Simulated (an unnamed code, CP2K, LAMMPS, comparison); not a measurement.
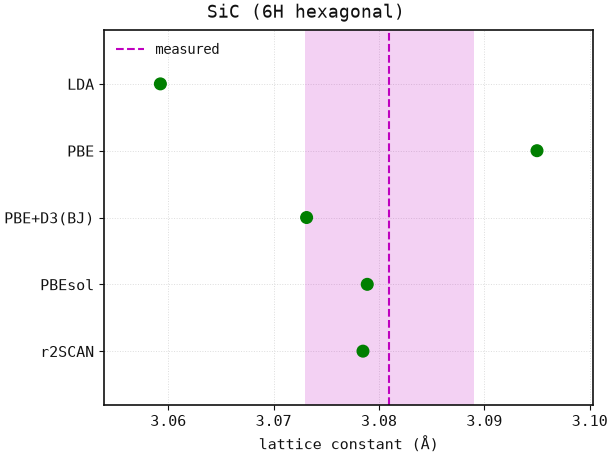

The picture above shows the lattice constant a (P6_3mc, standard setting) by several levels of theory beside the measured value for SiC (6H hexagonal), space group P6_3mc (No. 186). The band shows the stated uncertainty of the measurement.

Calculation (unnamed code): density functional and related methods for the ideal system with static nuclei, beside a published experiment.

measurement temperature 300 K.

The measurement: synchrotron powder XRD; unreacted SiC recovered after laser heating in water at about 42 GPa.

Settings: LDA: 420 eV, k mesh 12×12×2, own relaxed cell; PBE: 420 eV, k mesh 12×12×2, own relaxed cell; PBE+D3(BJ): 420 eV, k mesh 12×12×2, own relaxed cell; PBEsol: 420 eV, k mesh 12×12×2, own relaxed cell; r2SCAN: 500 eV, k mesh 12×12×2, own relaxed cell.

### What is the measured value?

The measured value is 3.081 ± 0.008 Å.

### Which level comes nearest, and how far is each from the measurement?

Within the uncertainty of the measurement: PBE+D3(BJ); PBEsol; r2SCAN. From nearest to farthest: PBEsol 3.079 (−0.1 %); r2SCAN 3.078 (−0.1 %); PBE+D3(BJ) 3.073 (−0.3 %); PBE 3.095 (+0.5 %); LDA 3.059 (−0.7 %) (values in Å).

Note: about the measurement: unreacted SiC in a mixed-phase sample recovered from 42 GPa and 1800 K; about the measurement and the calculation: same cell edge of the 6H phase; measured at 300 K on recovered powder, computed for static nuclei; runs made as convergence tests (coarser mesh, lower cutoff, thinner slab) are left out here.

Notes kept with the whole set of runs made for this paper; some concern runs or levels that aren't shown here:
- Warning in the output of PBE, cutoff lowered to 240 eV probe on 6×6×2, PBE, cutoff lowered to 240 eV relax on 12×12×2, PBE, cutoff lowered to 240 eV tight on 12×12×2: Warning: basis.ecutwfc = 240 eV is below the records' recommended 420 eV, and the density's cutoff is lower with it unless basis.ecutrho_ratio is high enough to keep the records' density cutoff: compare with a run at a higher cutoff
- Levels with a program named in square brackets are cheap methods (force fields, semi-empirical and tight-binding models, small bases), run as shipped; force fields were fitted by their makers to measured properties of such substances, so their agreement is no prediction.
- The levels marked 'coarse k mesh' or 'cutoff lowered' are unconverged on purpose, to show what the saving costs.
- The runs used are flagged as follows: the cutoff lies below the one recommended for the datasets (PBE, cutoff lowered to 240 eV probe on 6×6×2, PBE, cutoff lowered to 240 eV relax on 12×12×2, PBE, cutoff lowered to 240 eV tight on 12×12×2).
- A check of the database entry that serves as start cell says: an axis about 0.5 % long against later determinations. It is no reference to that extent; relaxed levels don't depend on it.
- Finished on this crystal but giving none of the quantities compared: G0W0 on PBE, dielectric-dependent PBE0, r2SCANh.
- A G0W0 on PBE run 'gw' ended as timeout; a repeat with other settings finished and is the one used.
- A PBE, coarse k mesh run 'elastic' ended as refused; a repeat with other settings finished and is the one used.

The computed values:

```json
{"source": "LDA", "lattice constant (Å)": "3.059"}
{"source": "PBE", "lattice constant (Å)": "3.095"}
{"source": "PBE+D3(BJ)", "lattice constant (Å)": "3.073"}
{"source": "PBEsol", "lattice constant (Å)": "3.079"}
{"source": "r2SCAN", "lattice constant (Å)": "3.078"}
{"source": "measured", "lattice constant (Å)": "3.081"}
```

Time and hardware: runs behind this (inputs of 12 atoms), on 1 to 4 threads of various Arm Neoverse and Intel Xeon processors. Of these: PBE single point in the unnamed code (8 runs), 0.69 to 5.2 s each on 1 to 2 threads; r2SCAN single point in the unnamed code, 3.6 s on 4 threads; PBEsol cell relaxation in the unnamed code (2 runs), 8.5 to 13 s each on 4 threads; LDA cell relaxation in the unnamed code, 20 s on 4 threads; r2SCAN cell relaxation in the unnamed code, 41 s on 4 threads. The times give a sense of scale, and aren't a controlled comparison. The hosts were shared with other jobs. The unnamed code was a development build.
